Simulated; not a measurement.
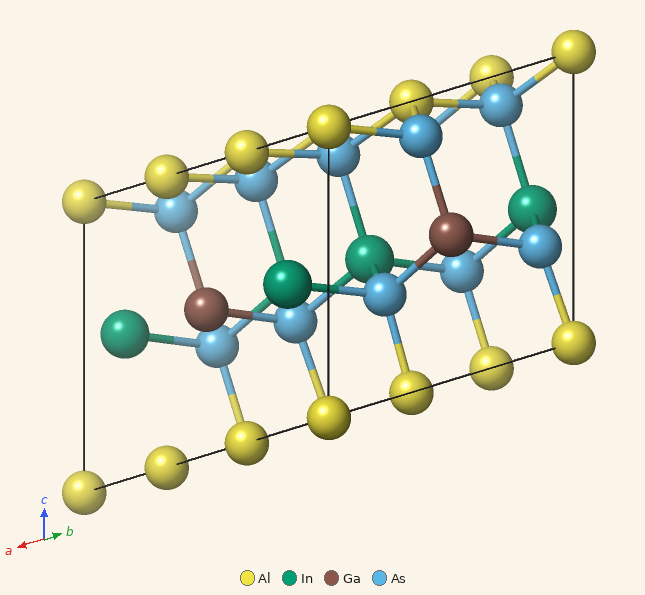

The image is a ball-and-stick drawing of a crystal, viewed along [110]. The conventional unit cell is outlined; an atom on or near a face, edge or corner is repeated at each equivalent position.

Edges and angles: a = 7.112 Å, b = 12.322 Å, c = 7.103 Å, α = 90.00°, β = 109.47°, γ = 90.00°.

The composition is Al$_{3}$In$_{2}$GaAs$_{6}$.

What are the crystal system and the lattice centring?

Base-centred monoclinic.

What are the neighbours of In?

Four As in a tetrahedral arrangement at about 2.6 Å.

What kind of network do the bonds form?

The bonds build a three-dimensional framework.

Origin of the cell: a structure listed in the Materials Project, with elements exchanged, so it need not be a known form of the compound. The structure drawn was relaxed with the program, DFT PBEsol, scalar-relativistic, plane waves, PAW.

The PBEsol cell relaxation behind this (12 atoms in its input) took 8.8 min (wall time) on 2 threads of Arm Neoverse V1, with a peak memory of 1.5 GiB. The host was shared with other jobs. The program was a development build.
